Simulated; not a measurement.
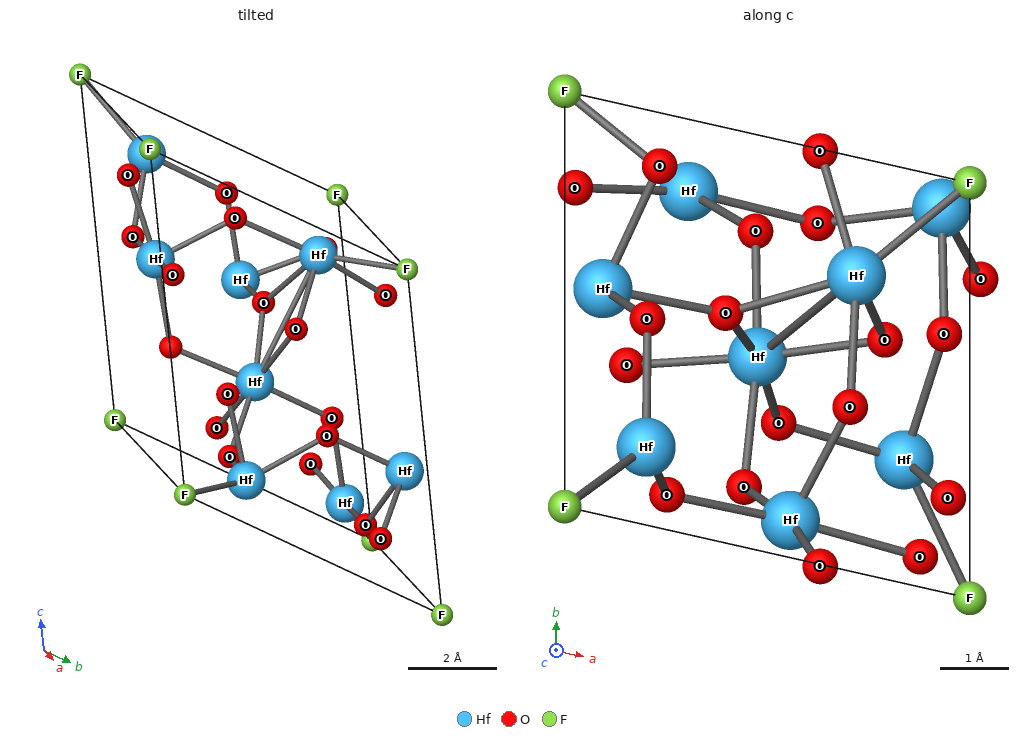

Structure drawing (ball-and-stick), viewed slightly off an axis and along the c axis. The parallelepiped is the simulation cell. Cell: a = 6.831 Å, b = 6.831 Å, c = 8.034 Å, α = 115.16°, β = 115.16°, γ = 90.00°.

Notes on the structure:

- The solid is Hf8O16F.
- Symmetry: P1 (translations only).
- The cell has 25 atoms, namely 8 Hf, 16 O, 1 F.

The model was built from a structure listed in the Materials Project, repeated into a supercell with a point defect put in. The atoms were relaxed in a fixed cell with the program, DFT PBEsol, scalar-relativistic, plane waves, PAW.

The PBEsol relaxation behind this (25 atoms in its input) took 39 s on 4 threads of virtual AMD Turin (Zen 5), with a peak memory of 1.5 GiB. The host was shared with other jobs. The program was a development build.
